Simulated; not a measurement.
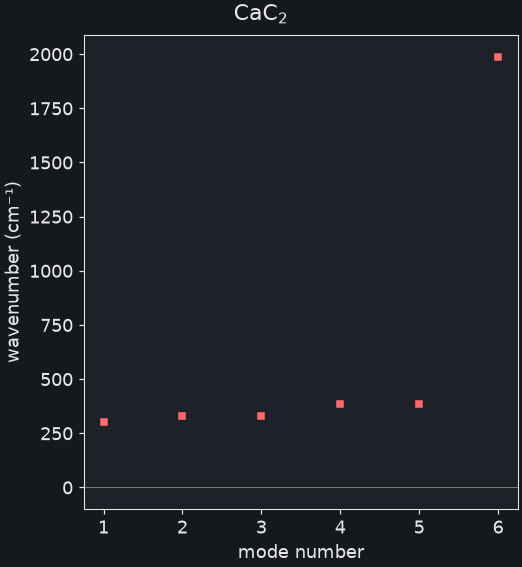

The figure shows the zone-centre optical phonon frequencies (the three acoustic modes are left out) for CaC₂, space group R-3m (No. 166).

The given structure:
```xyz
3
Lattice="1.8012 1.0399 3.6816 -1.8012 1.0399 3.6816 0.0000 -2.0798 3.6816" Properties=species:S:1:pos:R:3 pbc="T T T"
Ca    0.0000    0.0000    0.0000
C     0.0000    0.0000    6.1402
C     0.0000    0.0000    4.9046
```

How it was computed, with an electronic-structure code: harmonic phonon frequencies at the zone centre with atoms at rest in the given cell, without the long-range term of polar modes, the three translations left out, imaginary frequencies are negative; plane waves with PAW datasets, Γ-centred k mesh. Level: LDA, no spin polarisation.

wave cutoff 420 eV; k mesh 9×9×9; occupations fixed; pressure 12 GPa; phonon method linear response.

This calculation gives: highest mode 1987.7 cm⁻¹ and lowest optical mode 299.6 cm⁻¹.

Now the cell is expanded by 8.6 % in volume, to 14.98 Å³/atom, with shape and atoms relaxed (pressure 4 GPa against 12). What happens?

The highest mode falls from 1987.7 to 1954.3 cm⁻¹ (−1.7 %) and the lowest optical mode falls from 299.6 to 265.7 cm⁻¹ (−11 %). The shift of the highest mode amounts to a Grüneisen parameter of 0.20.

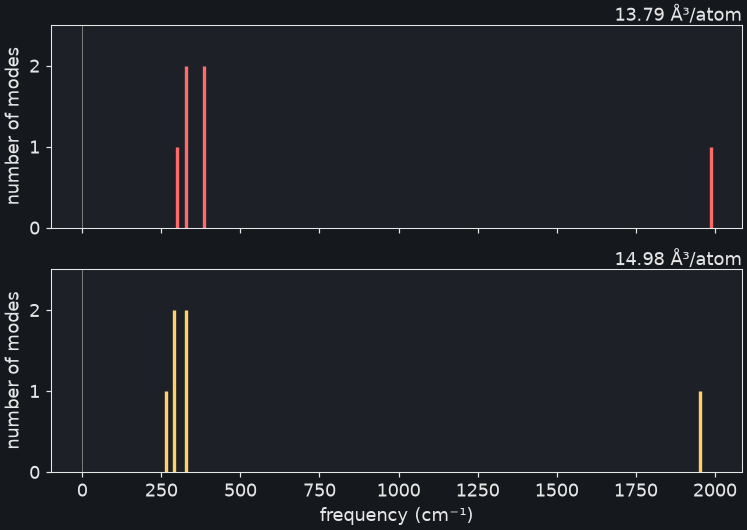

The two results together.

For both, limits of the calculation: odd k mesh can miss points on the zone edge.

Of two timed runs behind this (LDA phonon), the shorter took 44 s of wall time and the longer 46 s, on one thread (processor not recorded). The program was a development build.
